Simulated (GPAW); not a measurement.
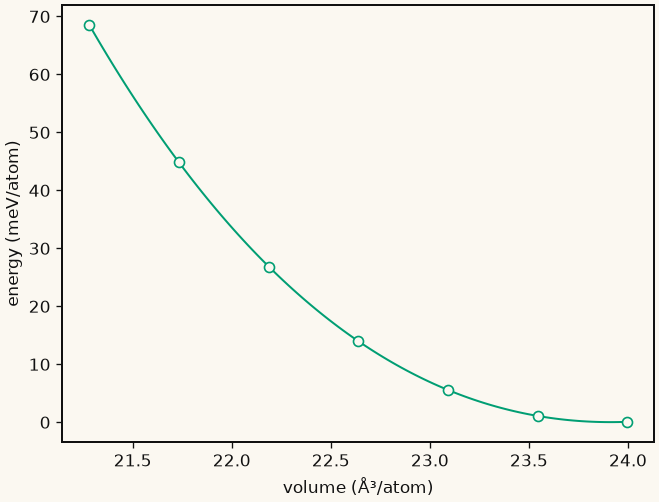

The figure shows the energy against volume.

Calculation (GPAW 26.7.0): PAW DFT in plane waves, on a grid or in atomic orbitals, no spin polarisation; energies at scaled volumes of the given cell, shape and fractions fixed, counted from the fit's minimum, third-order Birch-Murnaghan fit. Level: RPBE with D3.

For which of these solids was it computed?
A. ZrS, Fm-3m (No. 225)
B. Ge, Fd-3m (No. 227)
C. Cu, Fm-3m (No. 225)

Answer. B, Ge: energy from 0.06 meV/atom to 68.59 meV/atom, V0 23.91 Å³/atom, B0 58.4 GPa. The others give: ZrS, energy from 0.54 meV/atom to 52.39 meV/atom, V0 17.58 Å³/atom, B0 136 GPa; Cu, energy from 0.05 meV/atom to 31.51 meV/atom, V0 11.54 Å³/atom, B0 145 GPa.

For Ge, limits of the calculation: the fit and the printed pressures may not fully agree, or the minimum may lie near the end of the range.

Run times: 3 timed runs behind this (RPBE+D3 equation of state) needed 27 to 66 s of wall time each, on one thread of various AMD EPYC and Arm Neoverse processors. The hosts were shared with other jobs, which can slow a run.
